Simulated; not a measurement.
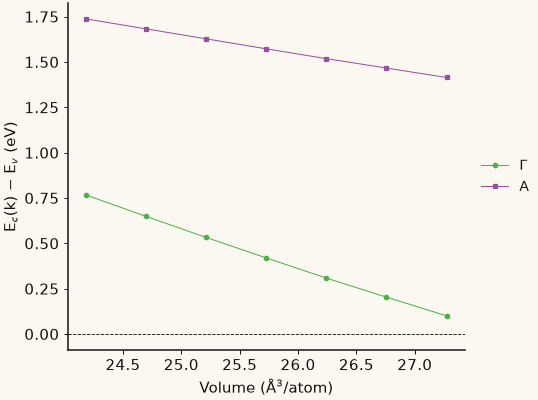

Lowest conduction level at each named k point, counted from the valence-band top at Γ.

System: wurtzite InP, space group P6_3mc, 4 atoms in the cell. The cell is scaled at fixed shape and fractional positions. At 25.73 Å³/atom, a = 4.168 Å, c = 6.840 Å (hexagonal axes). LDA, built-in PAW, no spin polarisation, no spin-orbit coupling, 7×7×4 k mesh, 420 eV cutoff, Fermi-Dirac smearing of 0.05 eV.

### How does each level move from 24.18 Å³/atom to 27.27 Å³/atom?

Γ falls by 0.67 eV and A falls by 0.32 eV.

### What are the deformation potentials dE/d ln V?

Straight lines against ln V have slopes of −5.6 eV at Γ and −2.7 eV at A.

### Which of these conduction levels is lowest, and does that change?

The lowest is the one at Γ, over the whole range, so among these points the gap stays direct.

The values:
| volume | Γ (eV) | A (eV) |
| --- | --- | --- |
| 24.18 Å³/atom | 0.77 | 1.74 |
| 24.70 Å³/atom | 0.65 | 1.68 |
| 25.21 Å³/atom | 0.53 | 1.63 |
| 25.73 Å³/atom | 0.42 | 1.57 |
| 26.24 Å³/atom | 0.31 | 1.52 |
| 26.76 Å³/atom | 0.20 | 1.47 |
| 27.27 Å³/atom | 0.10 | 1.42 |

Spin-orbit coupling is left out, which matters for In. The PAW data sets were made with another functional. LDA, GGA and most meta-GGA functionals understate gaps. The usual form of InP is zincblende.

Timing: 7 timed runs behind this (LDA single point; inputs of 4 atoms) needed 3.2 to 4.9 s of wall time each (median 3.8 s), on one thread of Intel Xeon at 2.3 GHz. Launch command: `dft run input.yaml --threads 1 --pin off --max-ram 3584MiB --backend cpu --events-out ev --progress --plain --runs-dir out`. The hosts were shared with other jobs. The program was a development build.
